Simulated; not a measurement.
```yaml
crystal:
  lattice:
    - [3.88114, 0.00000, 0.00000]
    - [0.00000, 10.27704, 0.00000]
    - [0.00000, 0.00000, 10.30945]
  atoms:
    - { symbol: Ta, position: [0.00000, 0.80299, 0.75000] }
    - { symbol: Ta, position: [0.50000, 0.30299, 0.75000] }
    - { symbol: Ta, position: [0.00000, 0.13327, 0.93994] }
    - { symbol: Ta, position: [0.50000, 0.63327, 0.93994] }
    - { symbol: Ta, position: [0.00000, 0.86673, 0.06006] }
    - { symbol: Ta, position: [0.50000, 0.36673, 0.06006] }
    - { symbol: Ta, position: [0.00000, 0.86673, 0.43994] }
    - { symbol: Ta, position: [0.50000, 0.36673, 0.43994] }
    - { symbol: Ta, position: [0.00000, 0.19701, 0.25000] }
    - { symbol: Ta, position: [0.50000, 0.69701, 0.25000] }
    - { symbol: Ta, position: [0.00000, 0.13327, 0.56006] }
    - { symbol: Ta, position: [0.50000, 0.63327, 0.56006] }
    - { symbol: N, position: [0.00000, 0.95289, 0.88116] }
    - { symbol: N, position: [0.50000, 0.45289, 0.88116] }
    - { symbol: N, position: [0.00000, 0.30809, 0.07409] }
    - { symbol: N, position: [0.50000, 0.80809, 0.07409] }
    - { symbol: N, position: [0.00000, 0.69191, 0.92591] }
    - { symbol: N, position: [0.50000, 0.19191, 0.92591] }
    - { symbol: N, position: [0.00000, 0.30809, 0.42591] }
    - { symbol: N, position: [0.50000, 0.80809, 0.42591] }
    - { symbol: N, position: [0.00000, 0.76322, 0.25000] }
    - { symbol: N, position: [0.50000, 0.26322, 0.25000] }
    - { symbol: N, position: [0.00000, 0.69191, 0.57409] }
    - { symbol: N, position: [0.50000, 0.19191, 0.57409] }
    - { symbol: N, position: [0.00000, 0.95289, 0.61884] }
    - { symbol: N, position: [0.50000, 0.45289, 0.61884] }
    - { symbol: N, position: [0.00000, 0.04711, 0.38116] }
    - { symbol: N, position: [0.50000, 0.54711, 0.38116] }
    - { symbol: N, position: [0.00000, 0.23678, 0.75000] }
    - { symbol: N, position: [0.50000, 0.73678, 0.75000] }
    - { symbol: N, position: [0.00000, 0.04711, 0.11884] }
    - { symbol: N, position: [0.50000, 0.54711, 0.11884] }
```

Space group Cmcm; a cell that goes back to a database of computed crystals (as listed there, or changed since), not necessarily the ambient phase.

Level of theory: DFT, r2SCAN, plane-wave PAW, default files, scalar-relativistic, frozen cores.

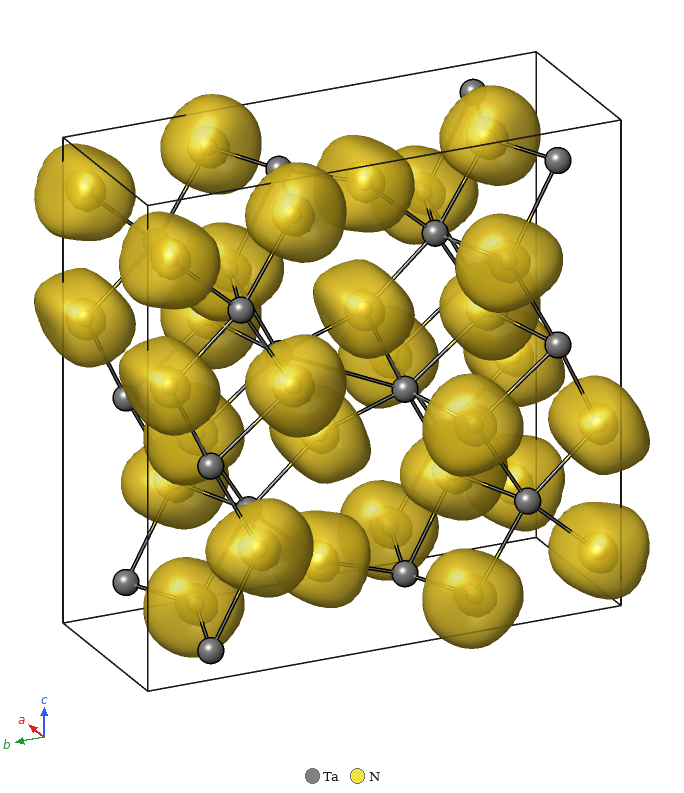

Ta3N5. Isosurface of the ELF at 0.65 (yellow), seen at an oblique angle. Only the valence region is drawn (cores and ρ < 0.01 e/Å³ removed). Sticks mark near contacts.

### Identify the bonds, lone pairs and shells in this picture.

The surface consists of 20 regions wrapped around N (the valence shell of each), counted in one cell of 32 atoms. Regions shared between cells count once.

Values along some short contacts:
Ta–N (1.95 Å): the ELF peaks at about 0.85 in the valence shell of N, 0.6 Å from its nucleus, and is about 0.30 at the midpoint. Ta–Ta (3.01 Å): the ELF is about 0.20 at the midpoint; no shared electron pair shows on this line.

### Does the calculation give a band gap?

It is gapped, with a Kohn–Sham gap of 1.6 eV on the k-point mesh, an upper bound to the gap of this method.

Cost: the run behind this (16 atoms in its input) took 61 s (wall time) on one thread of Intel Xeon 6975P-C (Granite Rapids), with a peak memory of 1.5 GiB. Command: `dft run input.yaml --threads 1 --pin off --max-ram 3072MiB --backend cpu --events-out ev --progress --plain --runs-dir out`. The host was shared with other jobs. The program was a development build.
